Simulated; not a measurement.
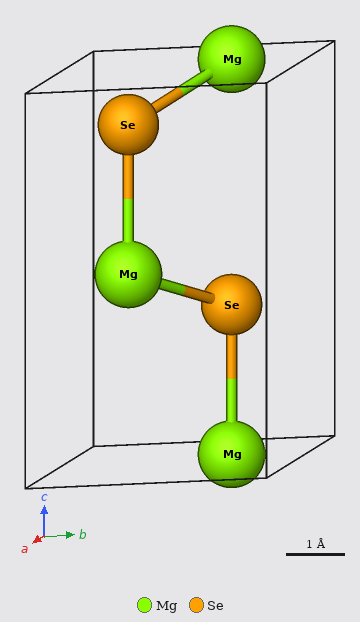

**Figure 1.** The structure (ball-and-stick view of the cell of the calculation, seen slightly off an axis).

# Band-structure calculation of MgSe

System: MgSe (4 atoms in the cell).
Method: DFT, r2SCAN, plane waves, PAW, no spin polarisation.

The structure derives from a Materials Project entry. The geometry comes from this level: r2SCAN (a point of a series of strains). It belongs to a series of runs on one base structure; here: hydrostatic strain +1.8%.

What the program printed
```
scf.n_extra_bands = 5 over 26 filled bands (N_el = 52.0): the run solves 31 bands
Engine: dft, x86_64-unknown-linux-gnu
Pseudopotentials: kind: paw
Pseudopotential: Mg, paw, valence charge 10, recommended cutoff 500 eV (meta_gga), Mg.paw
Pseudopotential: Se, paw, valence charge 16, recommended cutoff 500 eV (meta_gga), Se.paw
Functional definition: r2SCAN
  parameter k0 = 0.174
  parameter k1 = 0.065
  parameter a1 = 4.9479
  exchange = r2scan_x(k0 = k0, k1 = k1, a1 = a1)
  correlation = r2scan_c
Crystal: 4 atoms, lattice volume = 110.821 Å³
Basis set: ecut = 500 eV, 2803 PW (Γ), exchange–correlation on 128×128×216 points (64 copies of the dense FFT grid, shifted against one another)
Bands: 31, of which v1, the nominal top of the filled ones, is band 26 counted from 1 (25 counted from 0)
Symmetry: 12 space group operations
Space group: P63mc (ITA 186), of the structure as read, at distance tolerance 4.8e-5 Å
k-points: 57 of 576 (time reversal used)
Non-local potential: Mg, projectors of the file, l = 0: 3, l = 1: 2, l = 2: 1
Non-local potential: Se, projectors of the file, l = 0: 2, l = 1: 2, l = 2: 3, l = 3: 1
PAW form: soft (Blöchl's): semilocal exchange-correlation on the pseudo side does not see the compensation charge
PAW frozen core: Mg, regenerated for the run's functional (the file was generated under x = pbe(κ = 0.804, μ = 0.2195149727645171), c = pbe(β = 0.06672455060314922))
PAW frozen core: Se, regenerated for the run's functional (the file was generated under x = pbe(κ = 0.804, μ = 0.2195149727645171), c = pbe(β = 0.06672455060314922))
PAW one-centre angular grid: Mg, 302 points (default); XC on 224 Gauss nodes
PAW one-centre angular grid: Se, 590 points (default); XC on 160 Gauss nodes
Initial density: superposition of atomic densities (neutral atoms: chi_scale 0, normalization atom), corrected by the library's trained network
Initial wavefunctions: pseudopotential atomic-orbital guess
Functional: x = r2scan, c = r2scan; τ floored in thin density (d = 2e-4 eV/Å³)
SCF iter   1: F=—  HF=-14814.877179 eV  |F-HF|=—  |Δ(HF+E_count)|=         —  Δρ=5.37e-3  dr2=2.10e-2  dr2_τ=1.22e-2  ethr=1.77e-3  ⟨swp⟩=4.9  Hψ=6131  notcnv=0  defer=162
preconditioner: auto → Resta (q_TF=auto, 2.405 Å⁻¹)  ε∞=2.9  [insulator: Δε(μ)=3.108 eV  Ē_g=10.242 eV  n_scr=22 (ndim 8)  ℏωp=14.1 eV  f_vac=0.133  ε∞_Penn≈2.9]
SCF iter   2: F=—  HF=-14814.914839 eV  |F-HF|=—  |Δ(HF+E_count)|=   3.77e-2  Δρ=2.43e-3  dr2=6.14e-3  dr2_τ=1.38e-4  ethr=4.03e-5  ⟨swp⟩=3.0  Hψ=3939  notcnv=0  defer=170
SCF iter   3: F=—  HF=-14814.914897 eV  |F-HF|=—  |Δ(HF+E_count)|=   5.76e-5  Δρ=7.14e-4  dr2=7.86e-4  dr2_τ=1.46e-5  ethr=1.18e-5  ⟨swp⟩=2.9  Hψ=3227  notcnv=0  defer=170
SCF iter   4: F=—  HF=-14814.914939 eV  |F-HF|=—  |Δ(HF+E_count)|=   4.23e-5  Δρ=2.04e-4  dr2=4.97e-5  dr2_τ=1.58e-6  ethr=1.51e-6  ⟨swp⟩=2.0  Hψ=2264  notcnv=0  defer=170
SCF iter   5: F=—  HF=-14814.914934 eV  |F-HF|=—  |Δ(HF+E_count)|=   5.38e-6  Δρ=5.47e-5  dr2=4.88e-6  dr2_τ=9.30e-8  ethr=9.56e-8  ⟨swp⟩=2.0  Hψ=3078  notcnv=0  defer=61
SCF iter   6: F=—  HF=-14814.914935 eV  |F-HF|=—  |Δ(HF+E_count)|=   1.40e-6  Δρ=9.91e-6  dr2=1.19e-7  dr2_τ=2.34e-9  ethr=9.39e-9  ⟨swp⟩=2.9  Hψ=3084  notcnv=0  defer=68
SCF iter   7: F=-14814.914935 eV  HF=-14814.914935 eV  |F-HF|=2.34e-9  |Δ(HF+E_count)|=   1.11e-7  Δρ=1.40e-6  dr2=3.33e-9  dr2_τ=4.01e-11  ethr=1.92e-10  ⟨swp⟩=13.6  Hψ=12778  notcnv=0
SCF 1 converged in 7 iterations: F = -14814.914935 eV  dr2 = 3.33e-9
  greatest PAW one-centre occupation: 1.000 electrons in one spin orbital (limit 2), on the Mg atom at site 1 (counted from 0), in its partial waves of l = 0
NSCF: frozen V_eff on 6 k-points
SCF converged after 7 iterations
Free energy (F): -14814.914935 eV
Harris-Foulkes:  -14814.914935 eV  (|F-HF|=2.34e-9)
Internal energy: -14814.914935 eV  (E = F + TS)
E sigma→0 (E₀):  -14814.914935 eV
Fermi energy:    3.447195 eV
--- Per-component energies (eV) ---
  E_band       = -1627.388016
  E_kinetic    = 389.124880
  E_local      = -8968.265100  (includes V_loc(G=0)·N_el)
  E_nonlocal   = -1000.880287
  E_hartree    = 3950.684563
  E_xc         = -251.915933
  E_vxc        = -291.558621  (∫ρ·V_xc dr)
  E_paw        = -4442.476913  (= ΣΔE_a)
  E_vpaw       = 327.193369  (= ΣTr[D̂ρ^β])
  E_aug_tail   = -0.000417  (compensation charges beyond the density's cutoff)
  E_vtau       = 15.628487  (kinetic-family band-sum trace: ∫τ·v_τ [+ j·A + Jᵃ·Aᵃ] dr)
  E_ewald      = -4487.603772
  E_core_change = -3.581957  (= ΣΔE_core)
  E_smearing   = -0.000000  (= −TS)
  E_closure    = 0.000000  (closes the sum)
  Σ components = -14814.914935   (vs F -14814.914935, Δ=0.00e0)
--- Forces (eV/Å), atoms counted from 1 ---
  atom   1  Mg     0.00000000     0.00000000     0.00421502
  atom   2  Mg    -0.00000000    -0.00000000     0.00421502
  atom   3  Se     0.00000000     0.00000000    -0.00432793
  atom   4  Se    -0.00000000    -0.00000000    -0.00432793
  max |Σ_I F_I| component: 2.26e-4 eV/Å
--- Stress (GPa, compression-positive) ---
       -2.343102       0.000000       0.000000
        0.000000      -2.343102       0.000000
       -0.000000       0.000000      -2.289289
  P = ⅓ Tr σ = -2.3252 GPa (-23.252 kbar)
--- Band table (eV; the first three rows and the last of 57) ---
  k-point 0: bands = ["-73.9374", "-73.9374", "-42.7965", "-42.7965", "-42.7964", "-42.7964", "-42.7958", "-42.7955", "-42.7915", "-42.7915", "-42.7914", "-42.7914", "-39.0381", "-39.0367", "-39.0344", "-39.0344", "-39.0342", "-39.0342", "-8.4588", "-7.9222", "0.3767", "2.9632", "2.9632", "3.3800", "3.3800", "3.4472", "6.5603", "7.8923", "10.7653", "10.7653", "11.3312"]
  k-point 1: bands = ["-73.9374", "-73.9374", "-42.7965", "-42.7965", "-42.7965", "-42.7965", "-42.7957", "-42.7955", "-42.7915", "-42.7915", "-42.7915", "-42.7915", "-39.0379", "-39.0369", "-39.0344", "-39.0344", "-39.0342", "-39.0342", "-8.3879", "-8.0096", "0.7004", "2.7335", "3.0205", "3.0205", "3.3150", "3.3150", "7.2762", "8.0151", "10.7565", "10.7565", "10.9477"]
  k-point 2: bands = ["-73.9374", "-73.9374", "-42.7965", "-42.7965", "-42.7965", "-42.7965", "-42.7956", "-42.7956", "-42.7915", "-42.7915", "-42.7915", "-42.7915", "-39.0374", "-39.0374", "-39.0343", "-39.0343", "-39.0343", "-39.0343", "-8.2069", "-8.2069", "1.5760", "1.5760", "3.1639", "3.1639", "3.1639", "3.1639", "8.0683", "8.0683", "10.8705", "10.8705", "10.9558"]
  k-point 56: bands = ["-73.9374", "-73.9374", "-42.7963", "-42.7963", "-42.7962", "-42.7962", "-42.7956", "-42.7956", "-42.7915", "-42.7915", "-42.7915", "-42.7915", "-39.0374", "-39.0374", "-39.0352", "-39.0352", "-39.0349", "-39.0349", "-7.8156", "-7.8156", "0.7624", "0.7624", "1.6005", "1.6005", "2.9148", "2.9148", "9.0108", "9.0108", "9.8489", "9.8489", "11.6906"]
```

File bands.tsv
```
# k_distance	band_0	band_1	band_2	band_3	band_4	band_5	band_6	band_7	band_8	band_9	band_10	band_11	band_12	band_13	band_14	band_15	band_16	band_17	band_18	band_19	band_20	band_21	band_22	band_23	band_24	band_25	band_26	band_27	band_28	band_29	band_30
# fermi_ev = 3.447195
# lock_threshold_ev = 1e-6
# [0, 0, 0] at k_distance = 0.000000
# [0.5, 0, 0] at k_distance = 0.844298
# [0.3333333333, 0.3333333333, 0] at k_distance = 1.331754
# [0, 0, 0.5] at k_distance = 2.406862
# [0.5, 0, 0.5] at k_distance = 3.251160
# [0.3333333333, 0.3333333333, 0.5] at k_distance = 3.738616
# levels_relative_to = fermi_ev
# free_energy_ev = -14814.914935
# largest_residual_norms_ev = 4.222e-4 4.467e-4 3.498e-4 4.330e-4 3.009e-4 3.275e-4 3.187e-4 3.232e-4 3.606e-4 4.766e-4 3.201e-4 5.314e-4 8.862e-4 9.926e-4 8.434e-4 1.002e-3 1.052e-3 1.256e-3 1.976e-3 2.263e-3 1.563e-3 1.582e-3 1.614e-3 2.019e-3 5.187e-4 6.566e-4 1.035e-3 7.656e-4 4.923e-4 8.638e-4 7.593e-4
0.000000	-77.384611	-77.384579	-46.243718	-46.243718	-46.243636	-46.243636	-46.242984	-46.242664	-46.238717	-46.238717	-46.238634	-46.238634	-42.485344	-42.483897	-42.481627	-42.481627	-42.481364	-42.481364	-11.906030	-11.369387	-3.070451	-0.483980	-0.483980	-0.067206	-0.067206	0.000000	3.113090	4.445139	7.318104	7.318104	7.884051
0.844298	-77.384590	-77.384571	-46.243553	-46.243479	-46.243466	-46.243443	-46.242818	-46.242718	-46.238741	-46.238714	-46.238676	-46.238597	-42.484796	-42.484314	-42.482625	-42.482469	-42.481947	-42.481615	-11.398902	-11.219891	-2.866913	-2.375350	-1.801692	-1.152396	-0.878961	-0.417035	4.693872	5.156354	5.593206	7.388041	8.243511
1.331754	-77.384589	-77.384589	-46.243553	-46.243486	-46.243401	-46.243401	-46.242763	-46.242763	-46.238755	-46.238680	-46.238680	-46.238619	-42.484547	-42.484547	-42.482439	-42.482439	-42.482245	-42.481876	-11.266080	-11.266080	-2.283486	-2.244067	-2.244067	-1.279266	-1.279266	-1.276665	4.864367	7.202378	7.272524	7.272524	7.836994
2.406862	-77.384603	-77.384603	-46.243677	-46.243677	-46.243677	-46.243677	-46.242825	-46.242825	-46.238676	-46.238676	-46.238676	-46.238676	-42.484621	-42.484621	-42.481496	-42.481496	-42.481496	-42.481496	-11.654086	-11.654086	-1.871212	-1.871212	-0.283320	-0.283320	-0.283320	-0.283320	4.621137	4.621137	7.423321	7.423321	7.508638
3.251160	-77.384590	-77.384590	-46.243516	-46.243516	-46.243455	-46.243455	-46.242770	-46.242770	-46.238708	-46.238708	-46.238656	-46.238656	-42.484615	-42.484615	-42.482488	-42.482488	-42.481782	-42.481782	-11.308188	-11.308188	-2.958680	-2.958680	-0.818365	-0.818365	-0.791129	-0.791129	4.541566	4.541566	6.128080	6.128080	9.064344
3.738616	-77.384573	-77.384573	-46.243519	-46.243519	-46.243401	-46.243401	-46.242764	-46.242764	-46.238687	-46.238687	-46.238678	-46.238678	-42.484608	-42.484608	-42.482374	-42.482374	-42.482060	-42.482060	-11.262777	-11.262777	-2.684805	-2.684805	-1.846715	-1.846715	-0.532426	-0.532426	5.563608	5.563608	6.401683	6.401683	8.243419
```

File v_z.tsv
```
# z_ang	v_es[eV]	v_tot[eV]
# format = dft-planar-average/11
# xc	r2scan
# density_cutoff_ev	2000
# datasets	Mg=:simpson_from_first_knot:soft:shift=0	Se=:simpson_from_first_knot:soft:shift=0
# lattice	4.296585797	0.000000000	0.000000000
# lattice	-2.148292899	3.720952450	0.000000000
# lattice	0.000000000	0.000000000	6.931763591
# sites	4
# site	12	2.148292899	1.240317483	3.452735555
# site	12	-0.000000000	2.480634967	6.918617350
# site	34	2.148292899	1.240317483	6.078439383
# site	34	-0.000000000	2.480634967	2.612557587
0.000000	-1.626983e0	-1.120027e1
0.128366	-4.666498e-1	-9.468396e0
0.256732	9.574778e-1	-7.385259e0
0.385098	2.517198e0	-5.033689e0
0.513464	4.022966e0	-2.696675e0
0.641830	5.266905e0	-7.367039e-1
0.770196	6.191329e0	5.820441e-1
0.898562	6.875534e0	1.472482e0
1.026928	7.416457e0	1.875389e0
1.155294	7.824147e0	1.912997e0
1.283660	8.072055e0	1.980704e0
1.412026	8.132281e0	1.802037e0
1.540392	7.959214e0	1.245310e0
1.668758	7.426509e0	2.215192e-1
1.797124	6.509760e0	-1.201499e0
1.925490	5.488773e0	-2.778872e0
2.053856	4.636598e0	-4.193426e0
2.182222	3.988202e0	-5.343186e0
2.310588	3.443935e0	-6.360731e0
2.438954	2.920408e0	-7.257768e0
2.567320	2.380874e0	-8.063857e0
2.695686	1.760263e0	-8.791958e0
2.824052	9.440472e-1	-9.699208e0
2.952418	-1.059405e-1	-1.079953e1
3.080784	-1.230584e0	-1.188568e1
3.209150	-2.069288e0	-1.253553e1
3.337516	-2.240875e0	-1.231698e1
3.465882	-1.626983e0	-1.120027e1
3.594248	-4.666498e-1	-9.468396e0
3.722614	9.574778e-1	-7.385259e0
3.850980	2.517198e0	-5.033689e0
3.979346	4.022966e0	-2.696675e0
4.107712	5.266905e0	-7.367039e-1
4.236078	6.191329e0	5.820441e-1
4.364444	6.875534e0	1.472482e0
4.492810	7.416457e0	1.875389e0
4.621176	7.824147e0	1.912997e0
4.749542	8.072055e0	1.980704e0
4.877908	8.132281e0	1.802037e0
5.006274	7.959214e0	1.245310e0
5.134640	7.426509e0	2.215192e-1
5.263006	6.509760e0	-1.201499e0
5.391372	5.488773e0	-2.778872e0
5.519738	4.636598e0	-4.193426e0
5.648104	3.988202e0	-5.343186e0
5.776470	3.443935e0	-6.360731e0
5.904836	2.920408e0	-7.257768e0
6.033202	2.380874e0	-8.063857e0
6.161568	1.760263e0	-8.791958e0
6.289934	9.440472e-1	-9.699208e0
6.418300	-1.059405e-1	-1.079953e1
6.546666	-1.230584e0	-1.188568e1
6.675032	-2.069288e0	-1.253553e1
6.803398	-2.240875e0	-1.231698e1
```

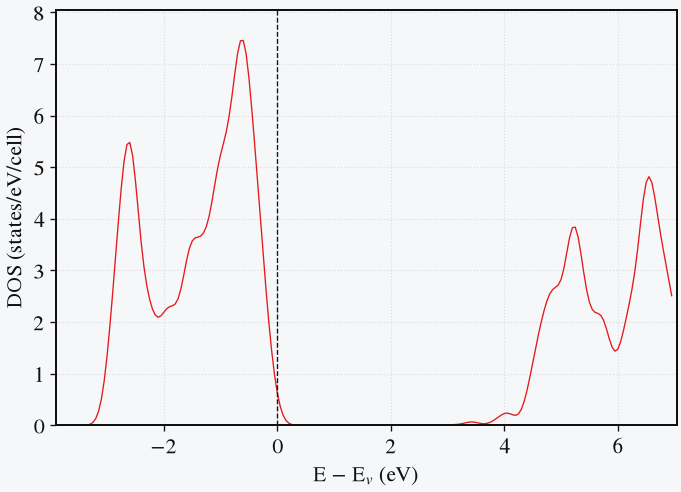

**Figure 2.** Density of states (the curve is built from the levels of the k mesh with Gaussians 0.3 eV wide, which also blur the band edges), with energies from the valence-band top. There is a gap of 3.11 eV on the k-point mesh. Small ripples come from the finite k-point mesh.

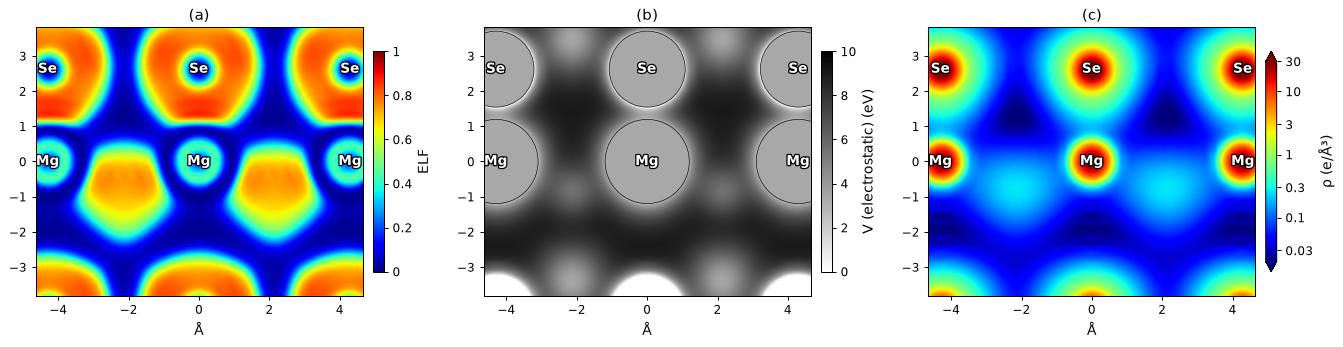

**Figure 3.** (a) electron localisation function; (b) electrostatic potential (local pseudopotential plus Hartree) felt by an electron; (c) valence charge density (pseudo) on the (010) plane of the conventional cell. Grey discs, where drawn, cover atomic cores. The section cuts through Mg and Se sites. Mg–Se (2.63 Å): the density is about 0.32 e/Å³ at the midpoint; the ELF is about 0.85 at the midpoint. Away from the nuclei the density in this plane falls to 0.01 e/Å³ at its lowest. Outside the cores the potential energy rises away from the atoms and is highest about 1.9 Å from the nearest atoms; outside the discs it spans about 9 eV, and its zero is arbitrary. The plotted fields are those of the smooth pseudo-waves, so they aren't physical inside the PAW spheres.

The run was set up as follows.

Input
```yaml
crystal:
  lattice:
    - [4.2965857973, 0.0, 0.0]
    - [-2.1482928987, 3.72095245, 0.0]
    - [0.0, 0.0, 6.931763591]
  atoms:
    - { symbol: Mg, position: [0.6666666667, 0.3333333333, 0.4981034782] }
    - { symbol: Mg, position: [0.3333333333, 0.6666666667, 0.9981034782] }
    - { symbol: Se, position: [0.6666666667, 0.3333333333, 0.8768965218] }
    - { symbol: Se, position: [0.3333333333, 0.6666666667, 0.3768965218] }
kpoints:
  mp_grid: { grid: [12, 12, 4] }
  band_path:
    path:
      - [0.0, 0.0, 0.0]
      - [0.5, 0.0, 0.0]
      - [0.3333333333, 0.3333333333, 0.0]
      - [0.0, 0.0, 0.5]
      - [0.5, 0.0, 0.5]
      - [0.3333333333, 0.3333333333, 0.5]
    npoints: 1
hamiltonian:
  xc: r2scan
scf:
  occupations: { method: fixed }
  n_extra_bands: 5
output:
  forces: true
  stress: true
  eigenvalues: true
  write_density: true
  write_potential: true
  elf: true
  volumetric_format: npy
```

Run as:
```bash
dft run input.yaml --threads 4 --pin off --max-ram 4608MiB --backend cpu --events-out ev --progress --plain --runs-dir out
```

Key numbers

| quantity | value |
| --- | --- |
| outcome | converged |
| space group (tolerance 0.01 Å) | P6₃mc (186) |
| electrons treated | 52 |
| free energy | −14814.9149 eV |
| Fermi energy | 3.447 eV |
| gap on the k-point mesh | 3.11 eV |
| pressure | −2.33 GPa |
| largest force (length of the vector) | 0.004 eV/Å |
| hardware | 4 threads of AMD EPYC (Zen 3), 64 GiB of memory available, shared host |
| wall time | 12 s (CPU time 47 s) |
| peak memory | 0.71 GiB |
